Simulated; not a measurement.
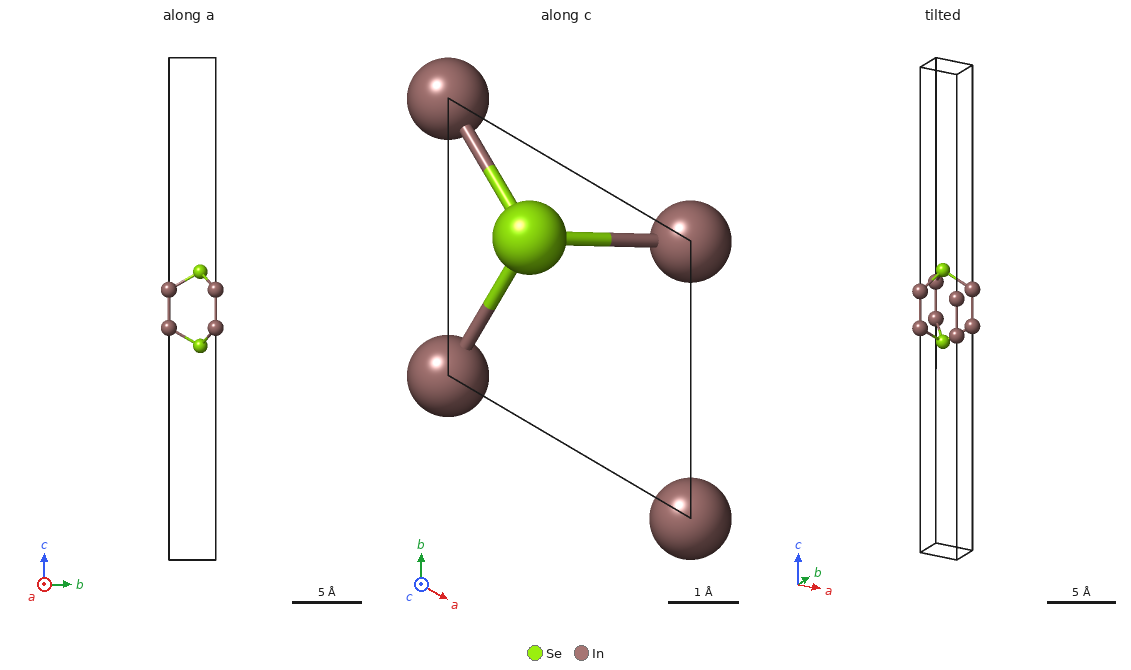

A ball-and-stick rendering, viewed along the a axis, along the c axis and slightly off an axis. The box is the simulation cell; atoms on or close to its faces, edges and corners are drawn wherever they repeat.

Characterise what is shown.

- The material is InSe.
- With Z = 2, the cell contains 2 In, 2 Se.
- Around each Se lie three In in a trigonal pyramidal arrangement at about 2.6 Å. Each In atom has three Se and one In in a distorted tetrahedral arrangement (about 2.7 Å to Se, 2.8 Å to In) around it.
- The contacts within bonding distance build InSe layers parallel to (001).

The cell started as a structure based on an entry of the Materials Project, from which a slab or single sheet was cut. The cell was then strained or its atoms displaced on purpose. The atoms were relaxed in a fixed cell with DFT PBE+D3(BJ), scalar-relativistic, plane waves, PAW.

Timing: the PBE+D3(BJ) relaxation behind this (4 atoms in its input) took 3 min of wall time on 2 threads of Intel Xeon Platinum 8259CL (Skylake/Cascade Lake), with a peak memory of 1.1 GiB. The host was shared with other jobs. The program was a development build.
